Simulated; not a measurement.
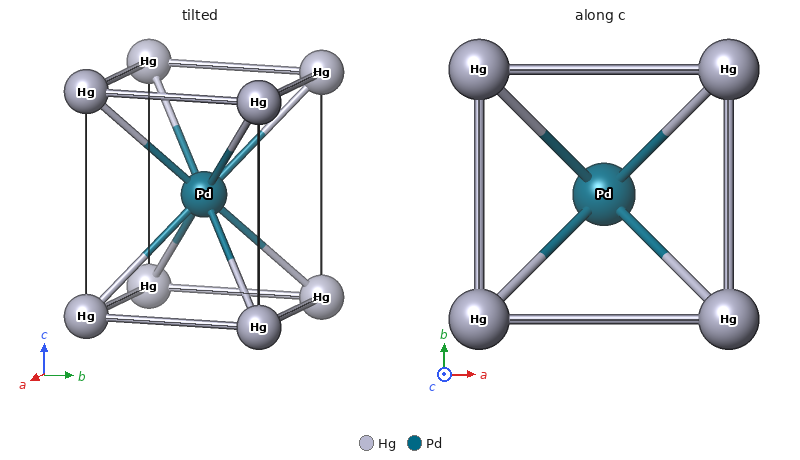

Drawn in the ball-and-stick manner and seen slightly off an axis and along the c axis. Lines trace the edges of the conventional unit cell. Cell: a = 3.01 Å, b = 3.01 Å, c = 3.74 Å, α = 90.00°, β = 90.00°, γ = 90.00°.

The initial geometry was a structure as deposited in the Crystallography Open Database. Earlier steps of the study, as a rule a relaxation of our own, may have changed the cell and positions, so they can lie some per cent off the listed ones. The program was used for an electronic-structure calculation on it.

Question: What can be read from this drawing?

Answer: Its composition is HgPd. Space group: P4/mmm (No. 123). Lattice: primitive tetragonal. The prototype is CuAu (L1₀) type. Counting shared atoms by their share gives 1 Hg, 1 Pd, or 2 atoms. The Hg atoms are each bonded to eight Pd and four Hg in a distorted cuboctahedral arrangement (about 2.8 Å to Pd, 3.0 Å to Hg). Each Pd has eight Hg and four Pd in a distorted cuboctahedral arrangement (about 2.8 Å to Hg, 3.0 Å to Pd). The bonds build a three-dimensional framework.

Results below were computed with an electronic-structure code, DFT PBEsol, scalar-relativistic, plane waves, PAW; the settings were an energy cutoff of 420 eV, the zone sampled with 14×14×12 points, Gaussian smearing of 0.1 eV, no spin polarisation.

Question: Classify it as metallic or gapped, with the value.

Answer: No gap: in this calculation bands cross the Fermi level.

Question: How are the electrons shared out in a Bader analysis?

Answer: Hg +0.09 e; Pd -0.09 e.

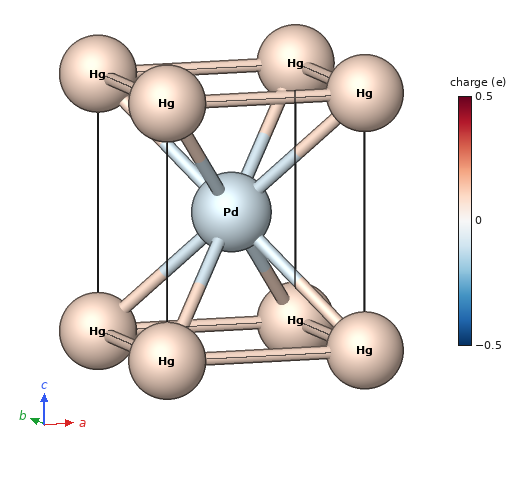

The atoms coloured by those charges. The run's cell of 2 atoms is drawn.

Question: Can this geometry be taken as optimised?

Answer: Yes. All forces vanish to within 0.01 eV/Å. The pressure is 0.0 GPa, close to zero.

Time and hardware: a run of the PBEsol single point behind this (2 atoms in its input) needed 36 s of wall time on one thread of Arm Neoverse V2, with a peak memory of 0.56 GiB. Launch command: `dft run input.yaml --threads 1 --pin off --max-ram 2560MiB --backend cpu --events-out ev --progress --plain --runs-dir out`. The host was shared with other jobs. The program was a development build.
